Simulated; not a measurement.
## TiSi₂: a changed input and its effect

System: TiSi₂ (Fddd, 6 atoms in the cell).
Method of run A: DFT PBEsol, scalar-relativistic, plane waves, PAW, no spin polarisation.

The structure derives from an entry of the Crystallography Open Database. Text and figures count atoms from 1; the logs count them from 0 in places.

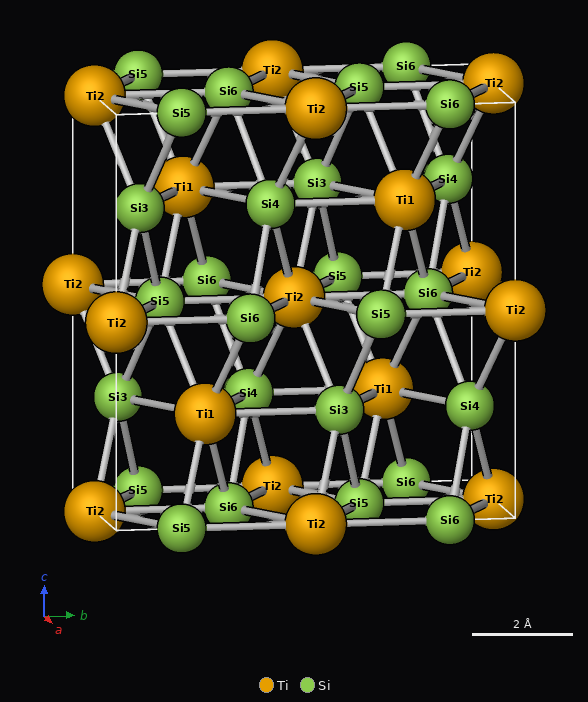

The input geometry (ball-and-stick view of the cell 4 times as large as that of the calculation, set on its symmetry axes, seen slightly off an axis; atoms are numbered from 1 in the order of the input).

Input, run A:
```yaml
crystal:
  lattice:
    - [0.0, 4.0910612962, 4.2480470637]
    - [2.3808780425, 0.0, 4.2480470637]
    - [2.3808780425, 4.0910612962, 0.0]
  atoms:
    - { symbol: Ti, position: [0.75, 0.75, 0.75] }
    - { symbol: Ti, position: [0.5, 0.5, 0.5] }
    - { symbol: Si, position: [0.0861670623, 0.4138329377, 0.0861670623] }
    - { symbol: Si, position: [0.4138329377, 0.0861670623, 0.4138329377] }
    - { symbol: Si, position: [0.1638329377, 0.8361670623, 0.1638329377] }
    - { symbol: Si, position: [0.8361670623, 0.1638329377, 0.8361670623] }
basis:
  ecutwfc: 420
kpoints:
  mp_grid: { grid: [10, 10, 10] }
hamiltonian:
  xc: pbesol
scf:
  occupations: { method: gaussian, width: 0.1 }
output:
  forces: true
  stress: true
  eigenvalues: true
```

Launched with:
```bash
dft run input.yaml --threads 1 --pin off --max-ram 2560MiB --backend cpu --events-out ev --progress --plain --runs-dir out
```

Hardware: 1 thread of Intel Xeon (Sapphire Rapids), 192 GiB of memory available, shared host.

Output, shortened to warnings, some set-up lines, iterations and results (run A):
```
Basis set: ecut = 420 eV, 1601 PW (Γ), exchange–correlation on 80×72×64 points (8 copies of the dense FFT grid, shifted against one another)
Symmetry: 8 space group operations
k-points: 171 of 1000
Initial density: superposition of atomic densities (neutral atoms: chi_scale 0, normalization atom), corrected by the library's trained network
[...]
SCF iter   1: F=—  HF=-7437.801391 eV  |F-HF|=—  |Δ(HF+E_count)|=         —  Δρ=4.16e-3  dr2=2.10e-2  ethr=1.77e-3  ⟨swp⟩=6.1  Hψ=22177  notcnv=0
SCF iter   2: F=—  HF=-7437.797843 eV  |F-HF|=—  |Δ(HF+E_count)|=   3.55e-3  Δρ=2.45e-3  dr2=7.07e-3  ethr=5.25e-5  ⟨swp⟩=1.0  Hψ=5814  notcnv=0
SCF iter   3: F=—  HF=-7437.796139 eV  |F-HF|=—  |Δ(HF+E_count)|=   1.70e-3  Δρ=2.43e-4  dr2=6.32e-5  ethr=1.77e-5  ⟨swp⟩=2.0  Hψ=6029  notcnv=0
SCF iter   4: F=—  HF=-7437.796123 eV  |F-HF|=—  |Δ(HF+E_count)|=   1.52e-5  Δρ=9.28e-5  dr2=7.62e-6  ethr=1.58e-7  ⟨swp⟩=2.0  Hψ=6316  notcnv=0
SCF iter   5: F=—  HF=-7437.796122 eV  |F-HF|=—  |Δ(HF+E_count)|=   1.33e-6  Δρ=2.21e-5  dr2=2.63e-7  ethr=1.90e-8  ⟨swp⟩=2.8  Hψ=7260  notcnv=0
SCF iter   6: F=-7437.796122 eV  HF=-7437.796122 eV  |F-HF|=9.35e-9  |Δ(HF+E_count)|=   1.93e-8  Δρ=3.43e-6  dr2=1.28e-8  ethr=2.50e-10  ⟨swp⟩=8.4  Hψ=18806  notcnv=0
SCF 1 converged in 6 iterations: F = -7437.796122 eV  dr2 = 1.28e-8
SCF converged after 6 iterations
Free energy (F): -7437.796122 eV
Harris-Foulkes:  -7437.796122 eV  (|F-HF|=9.35e-9)
Internal energy: -7437.785380 eV  (E = F + TS)
E sigma→0 (E₀):  -7437.790751 eV
Entropy (-TS):   -0.010742 eV (-1.790 meV/atom)
Fermi energy:    12.743255 eV
--- Per-component energies (eV) ---
  E_band       = -206.284155
  E_kinetic    = 721.500496
  E_local      = -2013.333261  (includes V_loc(G=0)·N_el)
  E_nonlocal   = 120.111794
  E_hartree    = 879.722344
  E_xc         = -421.400508
  E_vxc        = -442.554426  (∫ρ·V_xc dr)
  E_paw        = -4040.783690  (= ΣΔE_a)
  E_vpaw       = -351.448771  (= ΣTr[D̂ρ^β])
  E_aug_tail   = 0.000217  (compensation charges beyond the density's cutoff)
  E_ewald      = -2684.007783
  E_core_change = 0.405011  (= ΣΔE_core)
  E_smearing   = -0.010742  (= −TS)
  E_closure    = 0.000000  (closes the sum)
  Σ components = -7437.796122   (vs F -7437.796122, Δ=0.00e0)
--- Forces (eV/Å), atoms counted from 1 ---
  atom   1  Ti     0.00000000     0.00000000     0.00000000
  atom   2  Ti     0.00000000     0.00000000     0.00000000
  atom   3  Si     0.00000000    -0.00005919     0.00000000
  atom   4  Si     0.00000000     0.00005919    -0.00000000
  atom   5  Si     0.00000000     0.00005919     0.00000000
  atom   6  Si     0.00000000    -0.00005919     0.00000000
  max |Σ_I F_I| component: 0.00e0 eV/Å
--- Stress (GPa, compression-positive) ---
       -0.000628       0.000000       0.000000
        0.000000      -0.002665       0.000000
        0.000000       0.000000      -0.006047
  P = ⅓ Tr σ = -0.0031 GPa (-0.031 kbar)
```

For run B the input was changed thus:
```diff
-    - [0.0, 4.0910612962, 4.2480470637]
-    - [2.3808780425, 0.0, 4.2480470637]
-    - [2.3808780425, 4.0910612962, 0.0]
+    - [-0.017785134, 4.0605011112, 4.2480470637]
+    - [2.3748543961, -0.0103504279, 4.2480470637]
+    - [2.357069262, 4.0501506832, 0.0]
-    - { symbol: Ti, position: [0.75, 0.75, 0.75] }
-    - { symbol: Ti, position: [0.5, 0.5, 0.5] }
-    - { symbol: Si, position: [0.0861670623, 0.4138329377, 0.0861670623] }
-    - { symbol: Si, position: [0.4138329377, 0.0861670623, 0.4138329377] }
-    - { symbol: Si, position: [0.1638329377, 0.8361670623, 0.1638329377] }
-    - { symbol: Si, position: [0.8361670623, 0.1638329377, 0.8361670623] }
+    - { symbol: Ti, position: [0.7495615127, 0.7495615127, 0.7504384873] }
+    - { symbol: Ti, position: [0.5004384873, 0.5004384873, 0.4995615127] }
+    - { symbol: Si, position: [0.0863844692, 0.413705472, 0.0859640064] }
+    - { symbol: Si, position: [0.413705472, 0.0863844692, 0.4139460524] }
+    - { symbol: Si, position: [0.1636155308, 0.836294528, 0.1640359936] }
+    - { symbol: Si, position: [0.836294528, 0.1636155308, 0.8360539476] }
+  algorithm: density_mixing
```

How does run B compare with run A?

With the same functional and potentials, run B lies 1.4 meV per atom higher. The pressure goes from 0.00 to 1.41 GPa. The volume per atom goes from 13.79 to 13.65 Å³. The number of SCF iterations is the same. The irreducible k-points go from 171 to 282. The plane waves at Γ go from 1601 to 1597. On the same kind of shared host run B took about 1.7 times as long.

Output, shortened to warnings, some set-up lines, iterations and results (run B):
```
Basis set: ecut = 420 eV, 1597 PW (Γ), exchange–correlation on 80×72×64 points (8 copies of the dense FFT grid, shifted against one another)
Symmetry: 4 space group operations
k-points: 282 of 1000
Initial density: superposition of atomic densities (neutral atoms: chi_scale 0, normalization atom), corrected by the library's trained network
[...]
SCF iter   1: F=—  HF=-7437.793319 eV  |F-HF|=—  |Δ(HF+E_count)|=         —  Δρ=4.27e-3  dr2=2.21e-2  ethr=1.77e-3  ⟨swp⟩=6.1  Hψ=36636  notcnv=0
SCF iter   2: F=—  HF=-7437.789612 eV  |F-HF|=—  |Δ(HF+E_count)|=   3.71e-3  Δρ=2.52e-3  dr2=7.38e-3  ethr=5.53e-5  ⟨swp⟩=1.0  Hψ=9588  notcnv=0
SCF iter   3: F=—  HF=-7437.787816 eV  |F-HF|=—  |Δ(HF+E_count)|=   1.80e-3  Δρ=2.48e-4  dr2=6.51e-5  ethr=1.85e-5  ⟨swp⟩=2.0  Hψ=9889  notcnv=0
SCF iter   4: F=—  HF=-7437.787800 eV  |F-HF|=—  |Δ(HF+E_count)|=   1.60e-5  Δρ=9.28e-5  dr2=7.34e-6  ethr=1.63e-7  ⟨swp⟩=2.0  Hψ=10358  notcnv=0
SCF iter   5: F=—  HF=-7437.787799 eV  |F-HF|=—  |Δ(HF+E_count)|=   1.28e-6  Δρ=2.20e-5  dr2=2.52e-7  ethr=1.83e-8  ⟨swp⟩=2.8  Hψ=12242  notcnv=0
SCF iter   6: F=-7437.787799 eV  HF=-7437.787799 eV  |F-HF|=8.04e-9  |Δ(HF+E_count)|=   2.07e-8  Δρ=3.37e-6  dr2=1.13e-8  ethr=2.50e-10  ⟨swp⟩=8.4  Hψ=31182  notcnv=0
SCF 1 converged in 6 iterations: F = -7437.787799 eV  dr2 = 1.13e-8
SCF converged after 6 iterations
Free energy (F): -7437.787799 eV
Harris-Foulkes:  -7437.787799 eV  (|F-HF|=8.04e-9)
Internal energy: -7437.776842 eV  (E = F + TS)
E sigma→0 (E₀):  -7437.782320 eV
Entropy (-TS):   -0.010957 eV (-1.826 meV/atom)
Fermi energy:    12.899797 eV
--- Per-component energies (eV) ---
  E_band       = -200.228931
  E_kinetic    = 722.975620
  E_local      = -2001.962307  (includes V_loc(G=0)·N_el)
  E_nonlocal   = 120.284273
  E_hartree    = 876.712631
  E_xc         = -421.967228
  E_vxc        = -443.296380  (∫ρ·V_xc dr)
  E_paw        = -4040.938492  (= ΣΔE_a)
  E_vpaw       = -351.651427  (= ΣTr[D̂ρ^β])
  E_aug_tail   = 0.000223  (compensation charges beyond the density's cutoff)
  E_ewald      = -2693.286573
  E_core_change = 0.405011  (= ΣΔE_core)
  E_smearing   = -0.010957  (= −TS)
  E_closure    = 0.000000  (closes the sum)
  Σ components = -7437.787799   (vs F -7437.787799, Δ=0.00e0)
--- Forces (eV/Å), atoms counted from 1 ---
  atom   1  Ti     0.00000000     0.00000000     0.00213249
  atom   2  Ti    -0.00000000    -0.00000000    -0.00213249
  atom   3  Si    -0.00273559     0.00063334    -0.00527200
  atom   4  Si     0.00273559    -0.00063334    -0.00527200
  atom   5  Si     0.00273559    -0.00063334     0.00527200
  atom   6  Si    -0.00273559     0.00063334     0.00527200
  max |Σ_I F_I| component: 0.00e0 eV/Å
--- Stress (GPa, compression-positive) ---
        1.150102       1.097839      -0.000000
        1.097839       2.692411      -0.000000
       -0.000000      -0.000000       0.394192
  P = ⅓ Tr σ = 1.4122 GPa (14.122 kbar)
```

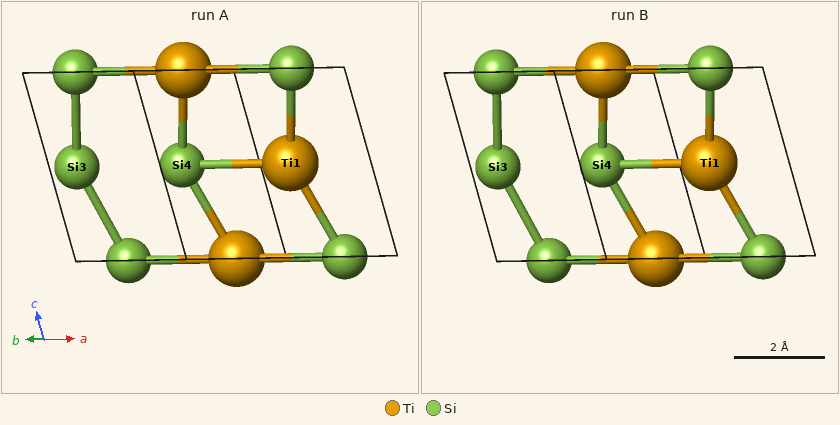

The two input geometries at one scale (ball-and-stick view of the reduced cell, seen at an oblique angle). No atom moves by more than 0.005 Å relative to the cell. The volume changes by −1.0 %, with a 4.733 → 4.686 Å (−1.0 %), b 4.733 → 4.722 Å (−0.2 %), c 4.870 → 4.867 Å (−0.1 %), α 104.2° → 104.4°, β 104.2° → 104.1°, γ 119.6° → 119.4°. Among the contacts that change: Si–Ti 2.751 → 2.730 Å, Si–Ti 2.732 → 2.713 Å, Si–Si 2.516 → 2.511 Å.

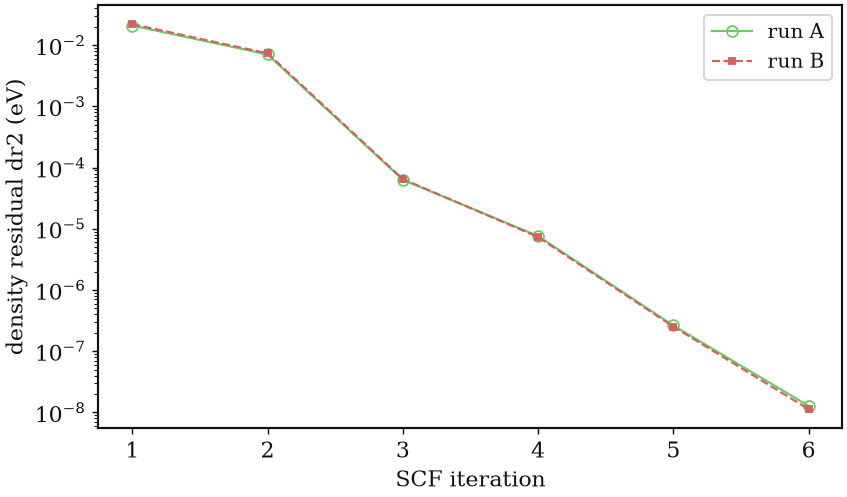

Convergence of the two runs: density residual dr2 against the SCF iteration. Run A takes 6 iterations in all, and run B takes 6.

The two runs side by side:

| quantity | run A | run B |
| --- | --- | --- |
| outcome | converged | converged |
| free energy per atom (eV) | −1239.6327 | −1239.6313 |
| energy per atom, smearing taken to zero (eV) | −1239.6318 | −1239.6304 |
| gap on the mesh (eV) | 0.00 | 0.00 |
| pressure (GPa) | 0.00 | 1.41 |
| volume per atom (Å³) | 13.79 | 13.65 |
| largest force (eV/Å) | 0.000 | 0.006 |
| SCF iterations | 6 | 6 |
| irreducible k-points | 171 | 282 |
| plane waves at Γ | 1601 | 1597 |
| wall time (shared host) | 22 s | 36 s |
